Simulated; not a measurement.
ScH$_{2}$: geometry relaxation

ScH$_{2}$ (Fm-3m, 3 atoms in the cell), computed with DFT PBEsol, scalar-relativistic, plane waves, PAW, no spin polarisation.

The structure was made by swapping elements on the sites of another compound; it need not be a known phase. It belongs to a series of runs on one base structure; here: V -> Sc on all its sites, cell and atoms relaxed. Figures and captions count atoms from 1; the log counts them from 0 in places.

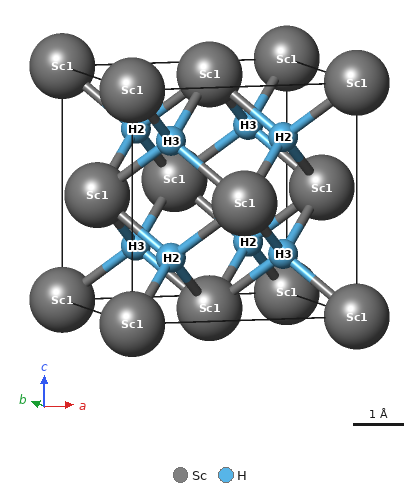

The input geometry (ball-and-stick view of the cell 4 times as large as that of the calculation, set on its symmetry axes, seen slightly off an axis; atoms are numbered from 1 in the order of the input). An atom can appear more than once, as a periodic image. Near neighbours in the periodic cell (some may lie outside the picture): Sc has 8 H at 2.05 Å; H has 4 Sc at 2.05 Å.

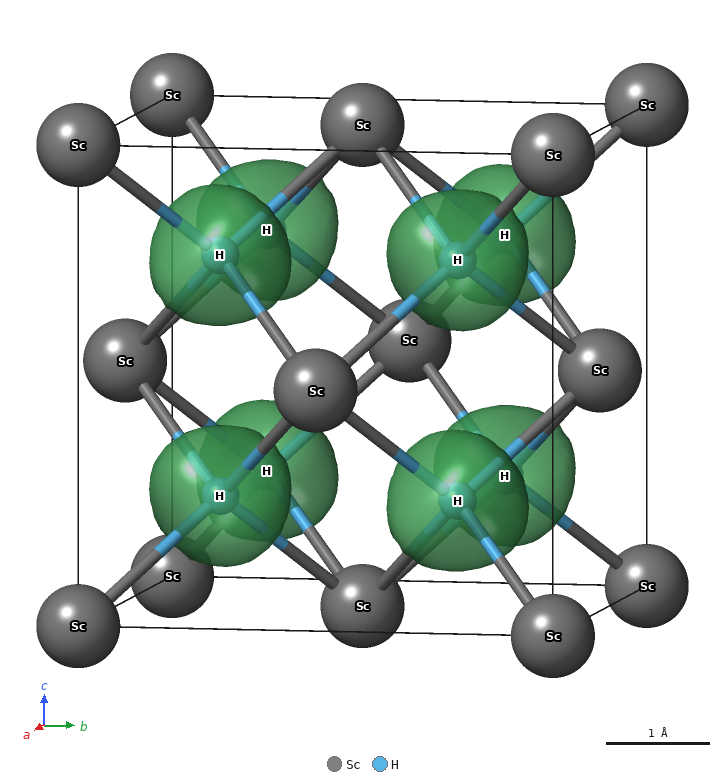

Isosurface of the electron localisation function at 0.8 (green), seen slightly off an axis. Core shells and regions of very low density are left out. Sticks mark near contacts. The outline is the cell set on symmetry axes. Values along some short contacts: Sc–H (2.05 Å): the ELF climbs to about 1 towards the hydrogen, as it does in any bond to H. In a PAW calculation such maps are meaningful between the atoms, not at the nuclei.

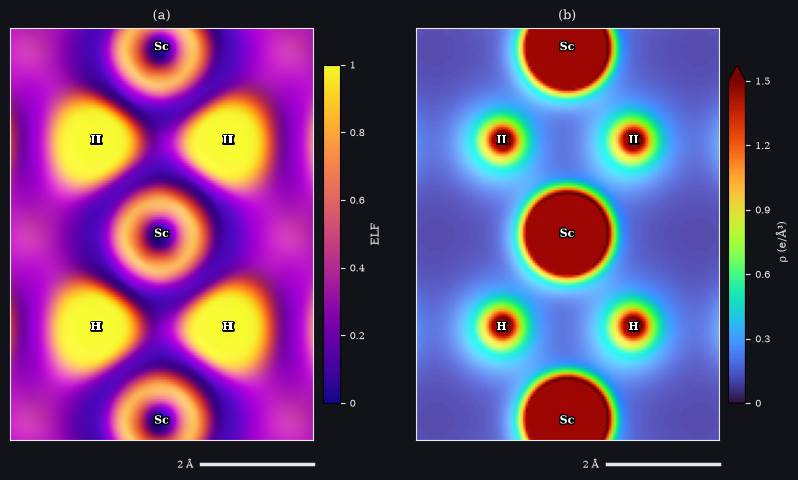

(a) ELF; (b) valence pseudo-density on the (011) plane of the conventional cell. The section cuts through Sc and H sites. Sc–H (2.05 Å): ρ is about 0.35 e/Å³ halfway, with its minimum of 0.27 e/Å³ about 1.2 Å from Sc; the ELF climbs to about 1 towards the hydrogen. Away from the nuclei the density in this plane falls to 0.07 e/Å³ at its lowest. The strong features right at Sc lie inside the PAW spheres (semicore, d or f shells) and say nothing about bonding.

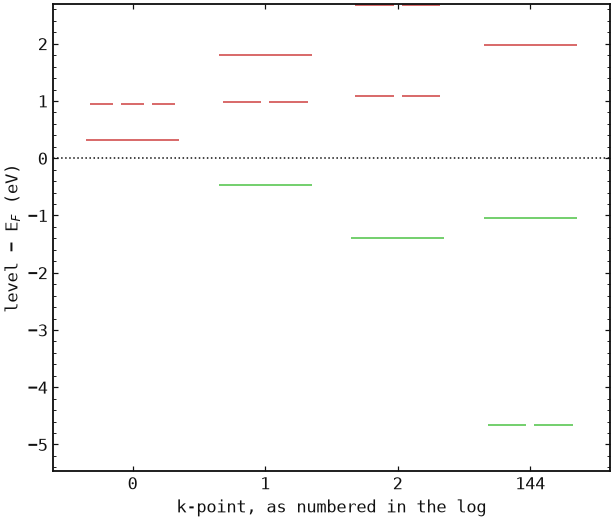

Kohn–Sham levels near the Fermi level (dotted) at the few k-points that the log prints; levels within 0.02 eV of each other stand side by side. The system is metallic on the full mesh.

These pictures come from the run below.

**Input file**
```yaml
crystal:
  lattice:
    - [0.0, 2.3628475303, 2.3628475303]
    - [2.3628475303, 0.0, 2.3628475303]
    - [2.3628475303, 2.3628475303, 0.0]
  atoms:
    - { symbol: Sc, position: [0.0, 0.0, 0.0] }
    - { symbol: H, position: [0.25, 0.25, 0.25] }
    - { symbol: H, position: [0.75, 0.75, 0.75] }
basis:
  ecutwfc: 420
kpoints:
  mp_grid: { grid: [16, 16, 16] }
hamiltonian:
  xc: pbesol
scf:
  occupations: { method: gaussian, width: 0.1 }
output:
  forces: true
  stress: true
  eigenvalues: true
  write_density: true
  write_potential: true
  elf: true
  volumetric_format: npy
relax:
  adjacent_minimum: "off"
  f_tol: 0.01
  max_steps: 60
  cell: { stress_tol: 0.1 }
```

Launch command:
```bash
dft run input.yaml --threads 1 --pin off --max-ram 2560MiB --backend cpu --events-out ev --progress --plain --runs-dir out
```

**What the program printed**
```
Engine: dft, aarch64-unknown-linux-gnu
Pseudopotentials: kind: paw
Pseudopotential: Sc, paw, valence charge 11, recommended cutoff 420 eV (normal), Sc.paw
Pseudopotential: H, paw, valence charge 1, recommended cutoff 420 eV (normal), H.paw
Functional definition: PBEsol
  exchange = pbesol_x
  correlation = pbesol_c
Crystal: 3 atoms, lattice volume = 26.384 Å³
Basis set: ecut = 420 eV, 531 PW (Γ), exchange–correlation on 48×48×48 points (8 copies of the dense FFT grid, shifted against one another)
Bands: 11, of which v1, the nominal top of the filled ones, is band 7 counted from 1 (6 counted from 0)
Symmetry: 48 space group operations
Space group: Fm-3m (ITA 225), of the structure as read, at distance tolerance 3.0e-5 Å
k-points: 145 of 4096
Non-local potential: Sc, projectors of the file, l = 0: 3, l = 1: 2, l = 2: 3, l = 3: 1
Non-local potential: H, projectors of the file, l = 0: 2, l = 1: 1
PAW form: soft (Blöchl's): semilocal exchange-correlation on the pseudo side does not see the compensation charge
PAW frozen core: Sc, regenerated for the run's functional, and the local potential with it (the file was generated under x = pbe(κ = 0.804, μ = 0.2195149727645171), c = pbe(β = 0.06672455060314922))
PAW one-centre angular grid: Sc, 590 points (default); XC on 64 Gauss nodes
PAW one-centre angular grid: H, 110 points (default); XC on 64 Gauss nodes
Initial density: superposition of atomic densities (neutral atoms: chi_scale 0, normalization atom), corrected by the library's trained network
Initial wavefunctions: pseudopotential atomic-orbital guess
Functional: x = pbesol(κ = 0.804, μ = 0.12345679012345678), c = pbesol(β = 0.046)
SCF iter   1: F=—  HF=-2144.888116 eV  |F-HF|=—  |Δ(HF+E_count)|=         —  Δρ=7.69e-3  dr2=9.73e-3  ethr=1.77e-3  ⟨swp⟩=4.1  Hψ=8125  notcnv=0
preconditioner: auto → none  [metal: Δε(μ)=0.033 eV  Ē_g=7.416 eV  σ=0.100 eV  W_gap=0.18  n_scr=8 (ndim 8)  ℏωp=16.2 eV  f_vac=0.000  D(μ)=0.66/eV (n_scr^D=0)  sad-step TF]
SCF iter   2: F=—  HF=-2144.885252 eV  |F-HF|=—  |Δ(HF+E_count)|=   2.86e-3  Δρ=4.14e-3  dr2=3.03e-3  ethr=7.49e-5  ⟨swp⟩=1.0  Hψ=2755  notcnv=0
SCF iter   3: F=—  HF=-2144.884236 eV  |F-HF|=—  |Δ(HF+E_count)|=   1.02e-3  Δρ=2.64e-4  dr2=1.23e-5  ethr=2.33e-5  ⟨swp⟩=2.0  Hψ=1826  notcnv=0  defer=1
SCF iter   4: F=—  HF=-2144.884237 eV  |F-HF|=—  |Δ(HF+E_count)|=   6.84e-7  Δρ=1.83e-4  dr2=7.66e-6  ethr=9.45e-8  ⟨swp⟩=2.0  Hψ=2479  notcnv=0  defer=2
iter 5 did not close the SCF: its close was put off for the readings that it lacked (scf_convergence_deferred on its scf_iter line)
SCF iter   5: F=-2144.884234 eV  HF=-2144.884234 eV  |F-HF|=2.87e-8  |Δ(HF+E_count)|=   2.77e-6  Δρ=2.52e-5  dr2=4.23e-8  ethr=5.89e-8  ⟨swp⟩=2.5  Hψ=2385  notcnv=0  defer=1
SCF iter   6: F=-2144.884234 eV  HF=-2144.884234 eV  |F-HF|=1.14e-9  |Δ(HF+E_count)|=   3.33e-8  Δρ=2.33e-6  dr2=1.66e-9  ethr=3.26e-10  ⟨swp⟩=5.4  Hψ=7871  notcnv=0
SCF 1 converged in 6 iterations: F = -2144.884234 eV  dr2 = 1.66e-9
  greatest PAW one-centre occupation: 0.998 electrons in one spin orbital (limit 2), on the Sc atom at site 0 (counted from 0), in its partial waves of l = 0
relax step   1: F+E_penalty+E_count = -2144.88423409 eV  Δ(F+E_penalty+E_count) = +0.000e0 eV  max|allowed force component| = 3.072e-19 eV/Å  Δτ_max = 0.0000 Å  P = -0.005 GPa  Ω = 26.384 Å³  (6 SCF iters, dr2 threshold 1.00e-7 eV, accepted)
Initial density: handed on by an earlier stage of this run
Initial wavefunctions: pseudopotential atomic-orbital guess (no wavefunctions were taken with the density)
iter 1 solved again at ethr=9.57e-9 eV; its pass at ethr=3.10e-3 eV (dr2=1.24e-6 eV) is discarded
SCF iter   1: F=—  HF=-2144.884236 eV  |F-HF|=—  |Δ(HF+E_count)|=         —  Δρ=2.51e-6  dr2=1.77e-9  ethr=9.57e-9  ⟨swp⟩=3.1  Hψ=12650  notcnv=0
preconditioner: auto → none  [metal: Δε(μ)=0.032 eV  Ē_g=7.443 eV  σ=0.100 eV  W_gap=0.18  n_scr=8 (ndim 8)  ℏωp=16.2 eV  f_vac=0.000  D(μ)=0.67/eV (n_scr^D=0)]
SCF iter   2: F=-2144.884234 eV  HF=-2144.884234 eV  |F-HF|=3.05e-11  |Δ(HF+E_count)|=   1.59e-6  Δρ=9.23e-7  dr2=8.26e-11  ethr=1.00e-12  ⟨swp⟩=4.1  Hψ=7302  notcnv=0
SCF 2 converged in 2 iterations: F = -2144.884234 eV  dr2 = 8.26e-11
relax step   2: F+E_penalty+E_count = -2144.88423410 eV  Δ(F+E_penalty+E_count) = -6.130e-10 eV  max|allowed force component| = 1.927e-19 eV/Å  Δτ_max = 0.0000 Å  P = -0.005 GPa  Ω = 26.384 Å³  stress off target by 5.11e-3 GPa  SCF on the basis re-selected at this cell (its energy is not comparable with the rows above)  (2 SCF iters)
basis re-selected at this cell: Δ(F+E_penalty+E_count) = -6.130e-10 eV, ΔP = -0.000 GPa vs the last step (what re-selecting the basis moved, of the pressure what is left beyond the Pulay correction that the steps carried, after the strain that the cell walked since its last selection, with what the two solves' SCF thresholds leave and, on support functions, any second-order correction that the steps lacked; it is no measure of the basis error at this ecutwfc). This SCF's stress stands 5.11e-3 GPa from its target on what of the cell is left free (relax.cell.stress_tol is 1.00e-1 GPa) and its largest allowed force component is 1.93e-19 eV/Å (relax.f_tol is 1.00e-2 eV/Å): within both
SCF converged after 2 iterations
Free energy (F): -2144.884234 eV
Harris-Foulkes:  -2144.884234 eV  (|F-HF|=3.05e-11)
Internal energy: -2144.880906 eV  (E = F + TS)
E sigma→0 (E₀):  -2144.882570 eV
Entropy (-TS):   -0.003328 eV (-1.109 meV/atom)
Fermi energy:    9.503116 eV
--- Per-component energies (eV) ---
  E_band       = -163.189534
  E_kinetic    = 291.128959
  E_local      = -830.101951  (includes V_loc(G=0)·N_el)
  E_nonlocal   = 85.135181
  E_hartree    = 280.840185
  E_xc         = -123.097199
  E_vxc        = -154.382629  (∫ρ·V_xc dr)
  E_paw        = -932.647045  (= ΣΔE_a)
  E_vpaw       = -116.647330  (= ΣTr[D̂ρ^β])
  E_aug_tail   = -0.002272  (compensation charges beyond the density's cutoff)
  E_ewald      = -916.265790
  E_core_change = 0.129025  (= ΣΔE_core)
  E_smearing   = -0.003328  (= −TS)
  E_closure    = 0.000000  (closes the sum)
  Σ components = -2144.884234   (vs F -2144.884234, Δ=0.00e0)
--- Forces (eV/Å), atoms counted from 1 ---
  atom   1  Sc    -0.00000000     0.00000000    -0.00000000
  atom   2  H     -0.00000000     0.00000000     0.00000000
  atom   3  H     -0.00000000     0.00000000     0.00000000
  max |Σ_I F_I| component: 5.78e-19 eV/Å
--- Stress (GPa, compression-positive) ---
       -0.005111      -0.000000       0.000000
        0.000000      -0.005111       0.000000
       -0.000000       0.000000      -0.005111
  P = ⅓ Tr σ = -0.0051 GPa (-0.051 kbar)
--- Band table (eV; the first three rows and the last of 145) ---
  k-point 0: bands = ["-39.6840", "-18.2427", "-18.2427", "-18.2427", "0.4452", "9.8215", "10.4469", "10.4469", "10.4469", "12.2686", "12.2686"]
  k-point 1: bands = ["-39.6820", "-18.2583", "-18.2445", "-18.2445", "0.5317", "9.0377", "10.4858", "10.4858", "11.3003", "12.2394", "12.2394"]
  k-point 2: bands = ["-39.6763", "-18.3024", "-18.2498", "-18.2498", "0.7844", "8.1058", "10.5873", "10.5873", "12.1746", "12.1746", "12.4227"]
  k-point 144: bands = ["-39.6136", "-18.5010", "-18.5010", "-18.3756", "4.8482", "4.8482", "8.4557", "11.4816", "13.2097", "14.2979", "14.2979"]
--- Relaxed structure (1 steps of the walk, 1 accepted, 1 SCFs on fresh bases) ---
  F+E_penalty+E_count = -2144.88423410 eV   max|allowed force component| = 1.927e-19 eV/Å   (the final SCF, on the basis selected at the relaxed cell)
  cell:  # Å, volume = 26.3838 Å³
    - [0.0, 2.3628475303, 2.3628475303]
    - [2.3628475303, 0.0, 2.3628475303]
    - [2.3628475303, 2.3628475303, 0.0]
  atoms:
    - { symbol: Sc, position: [0.0, 0.0, 0.0] }
    - { symbol: H, position: [0.24999999999999997, 0.24999999999999997, 0.24999999999999997] }
    - { symbol: H, position: [0.75, 0.75, 0.75] }
```

**Trajectory as extended XYZ (Å, eV, eV/Å), 2 frames, from step=1 to step=2**
```
3
Lattice="0.0000 2.3628 2.3628 2.3628 0.0000 2.3628 2.3628 2.3628 0.0000" Properties=species:S:1:pos:R:3:forces:R:3 step=1 energy=-2144.88423 pressure_GPa=-0.01
Sc    0.0000    0.0000    0.0000    0.0000   0.0000   0.0000
H     1.1814    1.1814    1.1814    0.0000   0.0000   0.0000
H     3.5443    3.5443    3.5443    0.0000   0.0000   0.0000
3
Lattice="0.0000 2.3628 2.3628 2.3628 0.0000 2.3628 2.3628 2.3628 0.0000" Properties=species:S:1:pos:R:3:forces:R:3 step=2 energy=-2144.88423 pressure_GPa=-0.01
Sc    0.0000    0.0000    0.0000    0.0000   0.0000   0.0000
H     1.1814    1.1814    1.1814    0.0000   0.0000   0.0000
H     3.5443    3.5443    3.5443    0.0000   0.0000   0.0000
```

**Results in brief**

```csv
quantity,value
outcome,converged
space group (tolerance 0.01 Å),Fm-3m (225)
electrons treated,13
free energy,−2144.8842 eV
Fermi energy,9.503 eV
gap on the k-point mesh,none (metallic)
pressure,−0.01 GPa
final volume,26.38 Å³
largest force (length of the vector) at the end,under 0.001 eV/Å
final cell,"a = 3.342 Å, b = 3.342 Å, c = 3.342 Å, α = 60.00°, β = 60.00°, γ = 60.00°"
hardware,"1 thread of Arm Neoverse V1, 24 GiB of memory available, shared host"
wall time,6.6 s
peak memory,0.34 GiB
```
